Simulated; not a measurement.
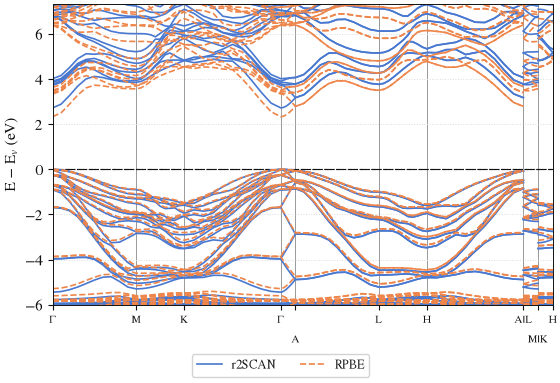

Band structures of ZnS, space group P6_3mc, 12 atoms in the cell (a = 3.812 Å, c = 18.690 Å (hexagonal axes)), by two methods on the same cell. Each is counted from its own valence-band top.

Question: How do the methods compare?

Answer: r2SCAN gives a gap of 2.72 eV along the path and RPBE gives a gap of 2.33 eV along the path. Over the top 3 filled bands the two differ by 0.03 eV on average.

Settings. r2SCAN: built-in PAW, no spin polarisation, no spin-orbit coupling, 8×8×2 k mesh, 500 eV cutoff, Fermi-Dirac smearing of 0.05 eV. RPBE: built-in PAW, no spin polarisation, no spin-orbit coupling, 8×8×2 k mesh, 420 eV cutoff, Fermi-Dirac smearing of 0.05 eV.

The cell is at 5 GPa in RPBE and −0 GPa in r2SCAN. The cell's inner coordinates are idealised or old. The PAW data sets were made with another functional. LDA, GGA and most meta-GGA functionals understate gaps.

Wall-clock times with 12 atoms in the input: RPBE band structure, 36 s; r2SCAN band structure, 1.9 min. They ran on 4 threads of Intel Xeon at 2.7 GHz. The times give a sense of scale, and aren't a controlled comparison. The hosts were shared, and the program was a development build.
